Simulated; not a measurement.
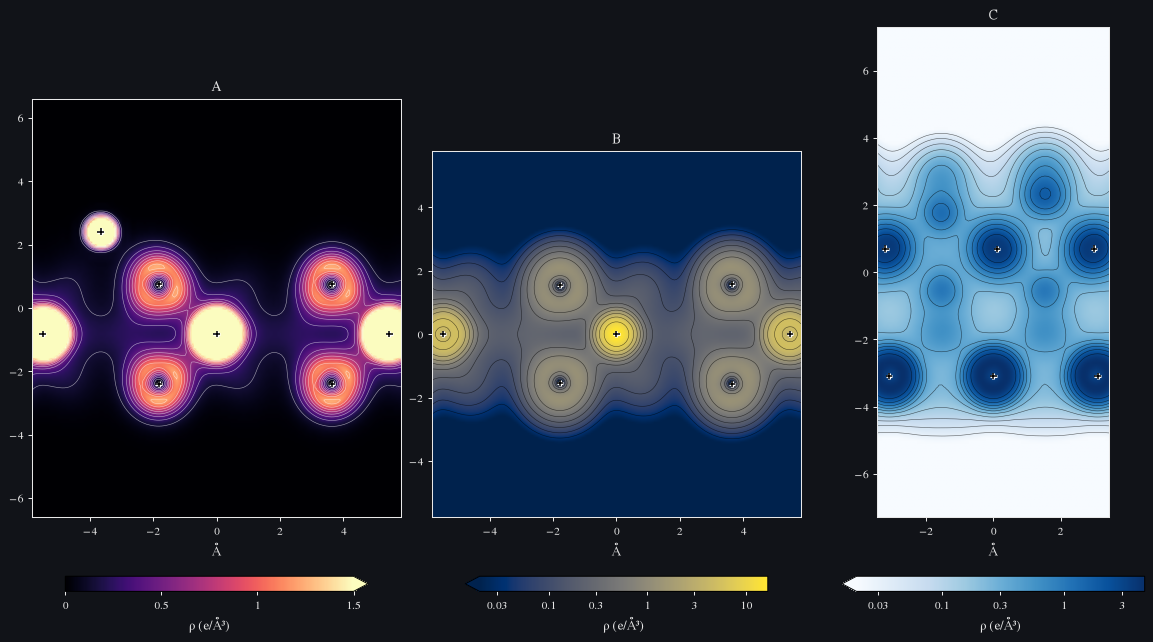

The valence charge density (pseudo) of 3 systems, each on a plane through atoms (crosses mark nuclei in the plane).

Method: DFT PBE+D3(BJ), scalar-relativistic, plane waves, PAW.

System 1: TaN (slab), the (100) plane of the calculation cell, a cut from vacuum to vacuum. Not relaxed (largest force component 1.1 eV/Å).

System 2: LiW12S24 (cell charge +1, with a compensating background) (cell with a defect), the (010) plane of the calculation cell, a cut from vacuum to vacuum. 

```cif
data_structure
_symmetry_space_group_name_H-M 'P 1'
_symmetry_Int_Tables_number 1
_cell_length_a 10.9456
_cell_length_b 10.9456
_cell_length_c 16.9395
_cell_angle_alpha 90.000
_cell_angle_beta 90.000
_cell_angle_gamma 120.000
_cell_volume 1757.55
loop_
_atom_site_label
_atom_site_type_symbol
_atom_site_fract_x
_atom_site_fract_y
_atom_site_fract_z
_atom_site_occupancy
W1 W 0.66813 0.16624 0.99544 1
W2 W 0.33560 0.99939 0.99567 1
W3 W 0.50098 0.33239 0.99545 1
W4 W 0.16838 0.16664 0.99523 1
W5 W 0.83386 0.99938 0.99523 1
W6 W 0.66666 0.66492 0.99567 1
W7 W 0.33413 0.49924 0.99544 1
W8 W 0.00114 0.33388 0.99566 1
W9 W 0.50128 0.83254 0.99545 1
W10 W 0.16797 0.66638 0.99544 1
W11 W 0.83428 0.49954 0.99544 1
W12 W 0.00114 0.83214 0.99522 1
S1 S 0.83468 0.33310 0.90227 1
S2 S 0.50128 0.16583 0.90228 1
S3 S 0.66741 0.49923 0.90228 1
S4 S 0.33444 0.33270 0.90218 1
S5 S 0.00112 0.16659 0.90264 1
S6 S 0.83392 0.83218 0.90264 1
S7 S 0.50098 0.66569 0.90228 1
S8 S 0.16759 0.49955 0.90227 1
S9 S 0.66781 0.99939 0.90217 1
S10 S 0.33484 0.83294 0.90228 1
S11 S 0.00113 0.66607 0.90217 1
S12 S 0.16835 0.99940 0.90264 1
S13 S 0.83415 0.33326 0.08860 1
S14 S 0.50198 0.16638 0.08861 1
S15 S 0.66727 0.49854 0.08861 1
S16 S 0.33475 0.33301 0.08851 1
S17 S 0.00112 0.16695 0.08837 1
S18 S 0.83360 0.83184 0.08838 1
S19 S 0.50028 0.66553 0.08861 1
S20 S 0.16813 0.50024 0.08861 1
S21 S 0.66751 0.99939 0.08852 1
S22 S 0.33498 0.83239 0.08861 1
S23 S 0.00113 0.66577 0.08851 1
S24 S 0.16867 0.99938 0.08838 1
Li1 Li 0.00113 0.99963 0.18618 1
```

System 3: VW11S24 (cell charge −1, with a compensating background) (cell with a defect), the (100) plane of the calculation cell, a cut from vacuum to vacuum. The program warned that a starting moment wasn't kept; spin-polarised, but the moments vanished.

```
V W S
1.0
     0.00000  -10.94558    0.00000
     9.47915    5.47279    0.00000
     0.00000    0.00000   16.93947
V W S
1 11 24
Direct
  0.66669 0.16699 0.99964
  0.33387 0.00069 0.99966
  0.50018 0.33332 0.99967
  0.16661 0.16702 0.99965
  0.83304 0.00052 0.99964
  0.66670 0.66690 0.99966
  0.33339 0.50036 0.99966
  0.99955 0.33352 0.99964
  0.50038 0.83418 0.99963
  0.16680 0.66712 0.99966
  0.83322 0.49985 0.99966
  0.00003 0.83366 0.99966
  0.82938 0.32970 0.90847
  0.50402 0.16701 0.90848
  0.66670 0.49991 0.90674
  0.33354 0.33346 0.90665
  0.99965 0.16704 0.90672
  0.83314 0.83382 0.90665
  0.50027 0.66739 0.90664
  0.16634 0.50020 0.90665
  0.66670 0.00433 0.90843
  0.33376 0.83409 0.90672
  0.99988 0.66663 0.90666
  0.16709 0.00056 0.90665
  0.82937 0.32966 0.09082
  0.50404 0.16700 0.09084
  0.66671 0.49992 0.09259
  0.33352 0.33346 0.09267
  0.99962 0.16702 0.09257
  0.83313 0.83386 0.09265
  0.50028 0.66744 0.09266
  0.16633 0.50018 0.09266
  0.66670 0.00433 0.09081
  0.33382 0.83411 0.09257
  0.99988 0.66663 0.09268
  0.16708 0.00056 0.09266
```

**Match each panel to its system.**

Panel A is system 2, LiW12S24: the plane holds W, S and Li. W–S (2.42 Å): ρ is about 0.62 e/Å³ halfway. Panel B is system 3, VW11S24: the plane holds V, W and S. V–S (2.36 Å): ρ at the midpoint is about 0.54 e/Å³. Panel C is system 1, TaN: the plane holds Ta and N.

Wall time of the runs: PBE+D3(BJ) single point (24 atoms), 13 s on 4 threads of Intel Xeon 6975P-C (Granite Rapids); PBE+D3(BJ) relaxation (2 runs, 36 to 37 atoms), 1.9 to 3.8 min each on 4 threads of AMD EPYC 9R45 (Zen 5). Launch command: `dft run input.yaml --threads 4 --pin off --max-ram 10240MiB --backend cpu --events-out ev --progress --plain --runs-dir out`. Each time covers all that its run computed. The hosts were shared, so the times are rough. The program was a development build.
